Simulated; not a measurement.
# PbO (Litharge) (P4/nmm): reference runs

How does PbO (Litharge) come out in PBEsol? The cell is run as given and disturbed.

Everything below comes from runs of the program. Logs are shortened: lines on timing, memory, paths and dates and some standing lists are left out, and cuts for length are marked.

### 1 Starting point

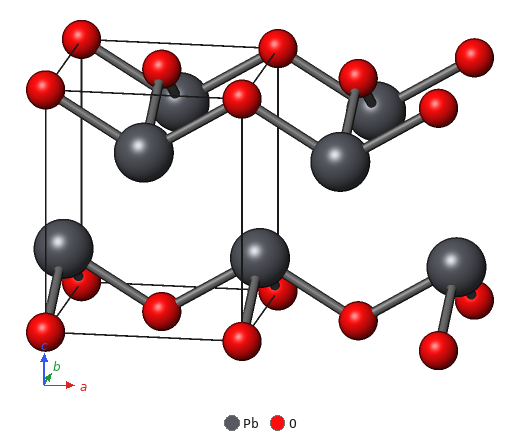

The structure, seen slightly off an axis (lead dark grey, oxygen red).

### 2 Single point, PBEsol

Input file input.yaml:

```yaml
crystal:
  lattice:
    - [3.99, 0.0, 0.0]
    - [0.0, 3.99, 0.0]
    - [0.0, 0.0, 5.01]
  atoms:
    - { symbol: Pb, position: [0.5, 0.0, 0.76] }
    - { symbol: Pb, position: [0.0, 0.5, 0.24] }
    - { symbol: O, position: [0.5, 0.5, 0.0] }
    - { symbol: O, position: [0.0, 0.0, 0.0] }
hamiltonian:
  xc: pbesol
  pseudopotentials: { kind: paw }
kpoints:
  mp_grid: { grid: [7, 7, 6] }
scf:
  occupations: { method: fermi_dirac, width: 0.05 }
output:
  forces: true
  stress: true
  eigenvalues: true
```

Potentials or basis: built-in PAW.

Launch:

```
dft run input.yaml --threads 2 --pin off --max-ram 5632MiB --backend cpu --events-out ev --progress --plain --runs-dir out
```

Standard output:

```text
Warning: RAYON_NUM_THREADS=2 ignored (pool sized by the plan → 2); use --threads N
Engine: dft, aarch64-unknown-linux-gnu
Pseudopotentials: kind: paw
Pseudopotential: Pb, paw, valence charge 14, recommended cutoff 420 eV (normal), Pb.paw
Pseudopotential: O, paw, valence charge 6, recommended cutoff 420 eV (normal), O.paw
Functional definition: PBEsol
  exchange = pbesol_x
  correlation = pbesol_c
Crystal: 4 atoms, lattice volume = 79.760 Å³
Basis set: ecut = 420 eV, 1569 PW (Γ), exchange–correlation on 54×54×72 points (8 copies of the dense FFT grid, shifted against one another)
Bands: 24, of which v1, the nominal top of the filled ones, is band 20 counted from 1 (19 counted from 0)
Symmetry: 16 space group operations
Space group: P4/nmm (ITA 129), of the structure as read, at distance tolerance 4.3e-5 Å
k-points: 40 of 294
Non-local potential: Pb, projectors of the file, l = 0: 2, l = 1: 2, l = 2: 2, l = 3: 2
Non-local potential: O, projectors of the file, l = 0: 2, l = 1: 2, l = 2: 1
PAW form: soft (Blöchl's): semilocal exchange-correlation on the pseudo side does not see the compensation charge
PAW frozen core: Pb, regenerated for the run's functional, and the local potential with it (the file was generated under x = pbe(κ = 0.804, μ = 0.2195149727645171), c = pbe(β = 0.06672455060314922))
PAW frozen core: O, regenerated for the run's functional, and the local potential with it (the file was generated under x = pbe(κ = 0.804, μ = 0.2195149727645171), c = pbe(β = 0.06672455060314922))
PAW one-centre angular grid: Pb, 590 points (default); XC on 64 Gauss nodes
PAW one-centre angular grid: O, 110 points (default); XC on 64 Gauss nodes
Initial density: superposition of atomic densities (neutral atoms: chi_scale 0, normalization atom), corrected by the library's trained network
Initial wavefunctions: pseudopotential atomic-orbital guess
Functional: x = pbesol(κ = 0.804, μ = 0.12345679012345678), c = pbesol(β = 0.046)
SCF iter   1: F=—  HF=-24630.928095 eV  |F-HF|=—  |Δ(HF+E_count)|=         —  Δρ=1.33e-2  dr2=1.39e-1  ethr=1.77e-3  ⟨swp⟩=6.1  Hψ=4377  notcnv=0
preconditioner: auto → Resta (q_TF=auto, 2.432 Å⁻¹)  ε∞=4.0  [insulator: Δε(μ)=1.232 eV  Ē_g=15.140 eV  σ=0.050 eV  W_gap=1.00  n_scr=18 (ndim 8)  ℏωp=26.3 eV  f_vac=0.035  D(μ)=0.00/eV (n_scr^D=0)  ε∞_Penn≈4.0]
SCF iter   2: F=—  HF=-24630.906966 eV  |F-HF|=—  |Δ(HF+E_count)|=   2.11e-2  Δρ=5.96e-3  dr2=2.49e-2  ethr=3.48e-4  ⟨swp⟩=2.5  Hψ=1706  notcnv=0
SCF iter   3: F=—  HF=-24630.901923 eV  |F-HF|=—  |Δ(HF+E_count)|=   5.04e-3  Δρ=9.25e-4  dr2=5.27e-4  ethr=6.22e-5  ⟨swp⟩=2.0  Hψ=1350  notcnv=0
SCF iter   4: F=—  HF=-24630.901917 eV  |F-HF|=—  |Δ(HF+E_count)|=   5.54e-6  Δρ=2.40e-4  dr2=5.30e-5  ethr=1.32e-6  ⟨swp⟩=2.0  Hψ=1667  notcnv=0
SCF iter   5: F=—  HF=-24630.901905 eV  |F-HF|=—  |Δ(HF+E_count)|=   1.17e-5  Δρ=5.37e-5  dr2=3.30e-6  ethr=1.32e-7  ⟨swp⟩=2.0  Hψ=1247  notcnv=0
SCF iter   6: F=—  HF=-24630.901906 eV  |F-HF|=—  |Δ(HF+E_count)|=   1.01e-6  Δρ=2.22e-5  dr2=6.24e-7  ethr=8.25e-9  ⟨swp⟩=2.4  Hψ=1378  notcnv=0
SCF iter   7: F=-24630.901906 eV  HF=-24630.901906 eV  |F-HF|=2.36e-9  |Δ(HF+E_count)|=   1.57e-7  Δρ=3.40e-6  dr2=9.34e-9  ethr=2.50e-10  ⟨swp⟩=5.0  Hψ=4955  notcnv=0
SCF 1 converged in 7 iterations: F = -24630.901906 eV  dr2 = 9.34e-9
SCF converged after 7 iterations
Free energy (F): -24630.901906 eV
Harris-Foulkes:  -24630.901906 eV  (|F-HF|=2.36e-9)
Internal energy: -24630.901906 eV  (E = F + TS)
E sigma→0 (E₀):  -24630.901906 eV
Entropy (-TS):   -0.000000 eV (-0.000 meV/atom)
Fermi energy:    8.980208 eV
--- Per-component energies (eV) ---
  E_band       = -110.341723
  E_kinetic    = 925.763879
  E_local      = -3094.925127  (includes V_loc(G=0)·N_el)
  E_nonlocal   = 802.829825
  E_hartree    = 1225.581447
  E_xc         = -582.575554
  E_vxc        = -451.039448  (∫ρ·V_xc dr)
  E_paw        = -20817.406021  (= ΣΔE_a)
  E_vpaw       = -744.140698  (= ΣTr[D̂ρ^β])
  E_aug_tail   = 0.004804  (compensation charges beyond the density's cutoff)
  E_ewald      = -3090.369968
  E_core_change = 0.194809  (= ΣΔE_core)
  E_smearing   = -0.000000  (= −TS)
  E_closure    = -0.000000  (closes the sum)
  Σ components = -24630.901906   (vs F -24630.901906, Δ=0.00e0)
--- Forces (eV/Å), atoms counted from 1 ---
  atom   1  Pb     0.00000000     0.00000000     0.32852347
  atom   2  Pb     0.00000000     0.00000000    -0.32852347
  atom   3  O      0.00000000     0.00000000    -0.00000000
  atom   4  O      0.00000000     0.00000000     0.00000000
  max |Σ_I F_I| component: 0.00e0 eV/Å
--- Stress (GPa, compression-positive) ---
       -0.781324       0.000000       0.000000
        0.000000      -0.781324       0.000000
        0.000000       0.000000      -1.149035
  P = ⅓ Tr σ = -0.9039 GPa (-9.039 kbar)
--- Band table (eV; the first three rows and the last of 40) ---
  k-point 0: bands = ["-9.9028", "-9.3812", "-7.6468", "-7.6468", "-7.5832", "-7.5741", "-7.4952", "-7.4204", "-7.4204", "-7.4185", "-7.3960", "-6.0603", "1.1402", "1.5502", "4.0961", "4.0961", "6.6425", "6.7208", "6.7208", "8.2885", "10.6530", "13.8150", "13.8151", "13.8151"]
  k-point 1: bands = ["-9.8961", "-9.3767", "-7.6356", "-7.6356", "-7.5832", "-7.5718", "-7.4892", "-7.4340", "-7.4340", "-7.4228", "-7.4020", "-6.0565", "0.4311", "2.4313", "4.1369", "4.1369", "6.6314", "6.7147", "6.7147", "8.1442", "10.4456", "13.1471", "13.1471", "13.6022"]
  k-point 2: bands = ["-9.8828", "-9.3677", "-7.6069", "-7.6069", "-7.6014", "-7.5456", "-7.4738", "-7.4674", "-7.4674", "-7.4346", "-7.4176", "-6.0489", "-0.1518", "3.4418", "4.2217", "4.2217", "6.6103", "6.7001", "6.7001", "7.6919", "10.2509", "12.4462", "12.4462", "12.8512"]
  k-point 39: bands = ["-9.5608", "-9.5370", "-7.5436", "-7.5179", "-7.4950", "-7.4709", "-7.4675", "-7.4636", "-7.4425", "-7.4419", "-6.6042", "-6.5166", "0.2035", "0.3557", "4.1617", "4.5254", "6.0974", "6.3249", "7.1205", "7.3129", "11.6935", "11.8071", "12.3650", "13.2108"]
```

Run time: 2.2 s. Hardware: 2 threads of Arm Neoverse V2, shared host; peak memory 0.36 GiB.

Results:

```yaml
Free_energy: -24630.9019 eV
Pressure: -0.9 GPa
Largest_force: 0.329 eV/Å
Band_gap_on_the_k_mesh: 1.36 eV, indirect (least direct gap 2.30 eV)
```

Forces on the atoms (eV/Å):
```
Pb   0.000  0.000  0.329
Pb   0.000  0.000 -0.329
O    0.000  0.000  0.000
O    0.000  0.000  0.000
```

Stress tensor (GPa, compression positive):
```
-0.78  0.00  0.00
 0.00 -0.78  0.00
 0.00  0.00 -1.15
```

Levels at points of the mesh, in eV from the valence-band top:
| k point | band 16 | band 17 | band 18 | band 19 | band 20 | band 21 | band 22 | band 23 | band 24 |
| --- | --- | --- | --- | --- | --- | --- | --- | --- | --- |
| (0.00, 0.00, 0.00) | -4.19 | -1.65 | -1.57 | -1.57 | 0.00 | 2.36 | 5.53 | 5.53 | 5.53 |
| (0.00, 0.00, -0.50) | -4.02 | -1.69 | -1.60 | -1.60 | -0.93 | 1.96 | 3.90 | 3.90 | 4.18 |

Caveat: odd divisions of the mesh miss points on the zone boundary, where band edges often lie, so the gap on the mesh can be too wide; the pressure holds a Pulay correction of +0.3 GPa for the finite cutoff; spin-orbit coupling is left out, which moves the levels of the heavy elements. PBEsol gaps usually lie below the measured ones, often by a third to a half.

### 3 Single point, PBEsol (atoms moved at random, drawn with an rms of 0.05 Å)

Input file input.yaml:

```yaml
crystal:
  lattice:
    - [3.99, 0.0, 0.0]
    - [0.0, 3.99, 0.0]
    - [0.0, 0.0, 5.01]
  atoms:
    - { symbol: Pb, position: [0.50251, 0.000286, 0.764071] }
    - { symbol: Pb, position: [-0.010529, 0.507817, 0.247432] }
    - { symbol: O, position: [0.494756, 0.506561, -0.00222] }
    - { symbol: O, position: [-0.006269, 0.01242, 0.008244] }
hamiltonian:
  xc: pbesol
  pseudopotentials: { kind: paw }
kpoints:
  mp_grid: { grid: [7, 7, 6] }
scf:
  occupations: { method: fermi_dirac, width: 0.05 }
output:
  forces: true
  stress: true
  eigenvalues: true
  write_density: true
  write_potential: true
  elf: true
  volumetric_format: npy
```

Potentials or basis: built-in PAW.

Launch:

```
dft run input.yaml --threads 2 --pin off --max-ram 5632MiB --backend cpu --events-out ev --progress --plain --runs-dir out
```

Run time: 17 s. Hardware: 2 threads of Arm Neoverse V2, shared host; peak memory 0.47 GiB.

Results (log left out):

```
Free energy            : -24630.8823 eV
Pressure               : -1.2 GPa
Largest force          : 0.563 eV/Å
Band gap on the k mesh : 1.31 eV, indirect (least direct gap 2.25 eV)
```

Forces in eV/Å, atoms in the order of the input:
```
Pb  -0.153  0.141  0.335
Pb   0.107  0.014 -0.553
O   -0.038 -0.002  0.273
O    0.085 -0.154 -0.055
```

Stress tensor (GPa, compression positive):
```
-1.70 -0.01  0.52
-0.01 -0.37 -0.21
 0.52 -0.21 -1.67
```

Levels at points of the mesh, in eV from the valence-band top:
```tsv
k point	band 18	band 19	band 20	band 21	band 22	band 23
(0.00, 0.00, 0.00)	-1.57	-1.48	0.00	2.38	5.43	5.47
(0.00, 0.00, -0.50)	-1.61	-1.50	-0.94	1.99	3.80	3.93
```

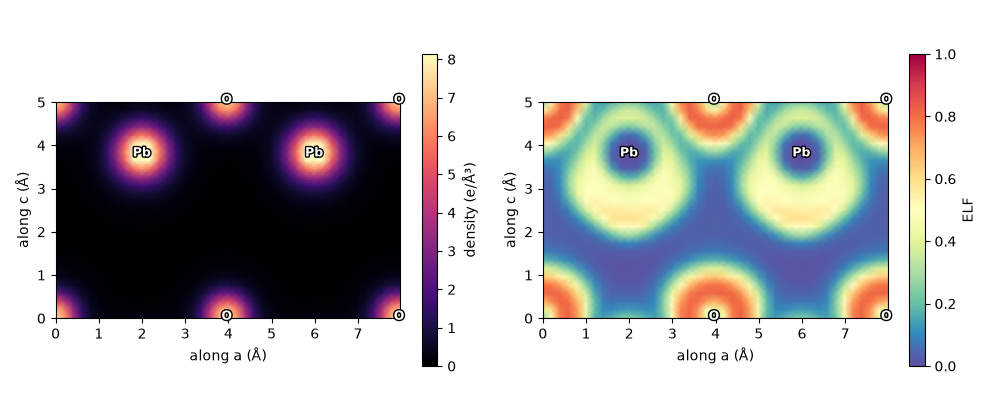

Density (left) and ELF (right) in the ac plane at y = 0.000 (fractional), which holds Pb and O. Only atoms in the plane are labelled; the density scale stops at 8.14 e/Å³. Both are smooth PAW fields of the valence electrons: close to the nuclei they are not physical.

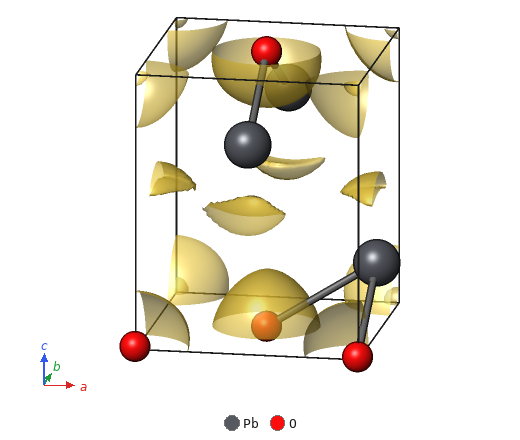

Surface of ELF = 0.54, just under the lower of the main maxima, in one cell; it is cut at the cell's faces.

ELF peaks at 0.83 in the shell around O, 0.6 Å from O; 0.60 beside Pb, off the lines to its neighbours, 1.5 Å from Pb.

Caveat: odd divisions of the mesh miss points on the zone boundary, where band edges often lie, so the gap on the mesh can be too wide; the pressure holds a Pulay correction of +0.3 GPa for the finite cutoff; spin-orbit coupling is left out, which moves the levels of the heavy elements.
